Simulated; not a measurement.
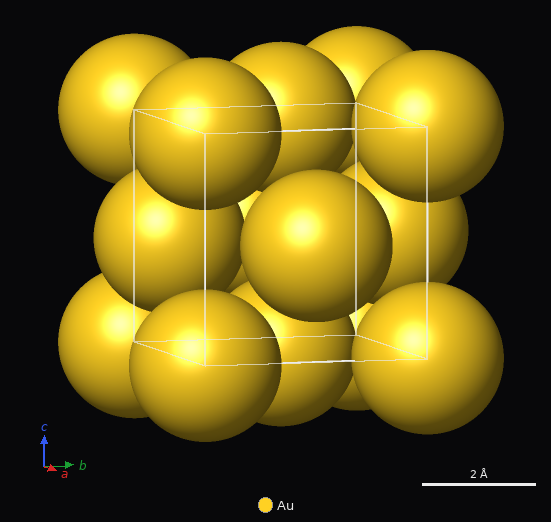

The structure above is drawn in space-filling style and viewed slightly off an axis. The lines enclose the conventional unit cell; boundary atoms appear with their images.

Au, face-centred cubic (Cu type), space group Fm-3m (No. 225), a = 4.158 Å, b = 4.158 Å, c = 4.158 Å, α = 90.00°, β = 90.00°, γ = 90.00°. The structure comes from a structure as deposited in the Crystallography Open Database. Earlier steps of the study, as a rule a relaxation of our own, may have changed the cell and positions, so they can lie some per cent off the listed ones. The program was used for an electronic-structure calculation on it.

This one geometry was computed with an electronic-structure code (DFT, plane waves, PAW) at four levels of theory: PBE, r2SCAN, PBE with spin-orbit coupling and PBEsol.

Q: Which level gives the highest pressure at this volume, and what does that say about its equilibrium volume?

A: Highest: PBE (0.0 GPa), which points to the largest equilibrium volume. Lowest, with the smallest volume: PBEsol (-8.1 GPa). Levels within 0.5 GPa of each other can't be told apart.

Q: How does the band gap change with the level of theory?

A: All levels give a metal.

Q: Collect the results in a table.

A:
| level | cutoff (eV) | k-mesh of the run's cell | gap (eV) | pressure (GPa) |
| --- | --- | --- | --- | --- |
| PBE | 420 | 18×18×18 | metal | 0.0 |
| r2SCAN | 500 | 18×18×18 | metal | -3.6 |
| PBE with spin-orbit coupling | 420 | 18×18×18 | metal | -1.3 |
| PBEsol | 420 | 18×18×18 | metal | -8.1 |

Gaps are taken on the k-mesh or band path of each run.

Wall times: PBE single point, 8.6 s; PBEsol single point, 12 s; r2SCAN single point, 20 s; PBE single point with spin-orbit coupling, 23 s. They ran on one thread of Arm Neoverse V1 or Intel Xeon Platinum 8488C (Sapphire Rapids). Launch command: `dft run input.yaml --threads 1 --pin off --max-ram 2560MiB --backend cpu --events-out ev --progress --plain --runs-dir out`. Each time covers all that its run computed. The hosts were shared, so the times are rough. The program was a development build.
